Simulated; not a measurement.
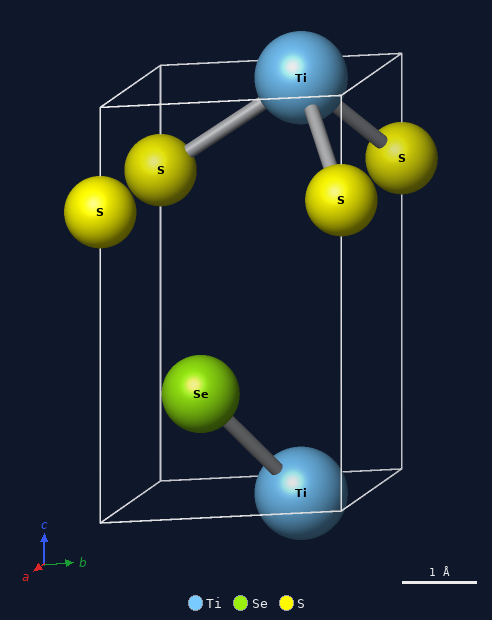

An orthographic ball-and-stick view of the structure, slightly off an axis. The frame is the conventional unit cell; atoms at its boundary are shown with their periodic copies. Cell: a = 3.42 Å, b = 3.42 Å, c = 5.75 Å, α = 90.00°, β = 90.00°, γ = 120.00°.

Origin of the cell: a structure listed in the Materials Project. Earlier steps of the study may have refined or changed the cell and positions. The program was used for an electronic-structure calculation on it.

Question: What structure is drawn here?

Answer: Its composition is TiSeS. It belongs to space group P3m1 (No. 156) and has a primitive hexagonal lattice. One cell contains 1 Ti, 1 Se, 1 S, 3 atoms in all. The Ti atoms are each bonded to three Se and three S in a distorted octahedral arrangement (about 2.6 Å to Se, 2.4 Å to S). The neighbours of Se are three Ti in a trigonal pyramidal arrangement at about 2.6 Å. Each S is bonded to three Ti in a trigonal pyramidal arrangement at about 2.4 Å. Not all metal-metal contacts are counted. The bonds build TiSeS layers parallel to (001).

Setup: DFT PBE+D3(BJ), scalar-relativistic, plane waves, PAW; a cutoff energy of 420 eV, a 12×12×8 grid in reciprocal space, Gaussian smearing of 0.1 eV, no spin polarisation.

Question: Is the electronic structure metallic or gapped?

Answer: A metal: bands cross the Fermi level.

Question: What charge does Bader's analysis assign to each element?

Answer: Ti +1.64 e; Se -0.73 e; S -0.91 e.

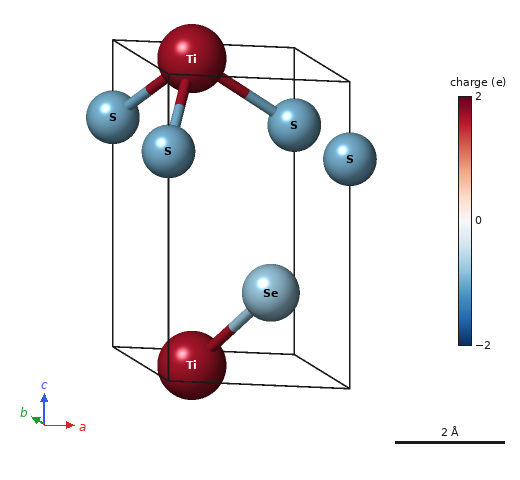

The atoms coloured by those charges. The run's cell of 3 atoms is drawn.

Question: Is the structure relaxed at this level of theory?

Answer: Yes. All forces vanish to within 0.01 eV/Å. The pressure is 0.0 GPa, close to zero.

A run of the PBE+D3(BJ) single point behind this (3 atoms in its input) took 82 s of wall time on one thread of Arm Neoverse V1, with a peak memory of 0.57 GiB. The command was `dft run input.yaml --threads 1 --pin off --max-ram 2560MiB --backend cpu --events-out ev --progress --plain --runs-dir out`. The host was shared, and the program was a development build.
